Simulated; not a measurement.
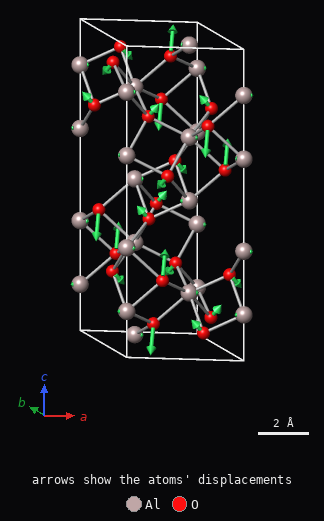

Normal modes of a crystal of Al2O3, space group R-3c (No. 167), at the zone centre. The optical levels lie at 298, 364 (×2), 377 (×2), 383, 405, 420 (×2), 425 (×2), 434 (×2), 514, 556 (×2), 562 (×2), 568, 589, 614 (×2), 624, 674, 729 (×2), 731 cm⁻¹. One mode is drawn. The green arrows give the relative displacements of the atoms. A ball-and-stick model of the conventional cell (3 times the calculation's cell), seen slightly off an axis. Lengths and directions refer to the drawn axes.

Computed with DFT PBEsol, scalar-relativistic, plane waves, PAW. Set-up: plane-wave cutoff 420 eV; k-point mesh 6 × 6 × 6; occupations fixed; no spin polarisation.

Frequencies are those without the non-analytic (LO–TO) term.

Question: To which level does it belong?

Answer: The level at 364 cm⁻¹. This is the E_g mode (doubly degenerate; one member of the set is drawn), optical level 2 of 18, counted from below, Raman-active by symmetry. Atoms of one kind move against one another, with no net shift of any sublattice; the kinetic energy is shared as O 98 %, Al 2 %.

The PBEsol phonon run behind this needed 2.2 min on 2 threads of Intel Xeon Platinum 8488C (Sapphire Rapids), with a peak memory of 1.5 GiB. Command: `dft run input.yaml --threads 2 --pin off --max-ram 7168MiB --backend cpu --events-out ev --progress --plain --runs-dir out`. The host was shared with other jobs. The program was a development build.
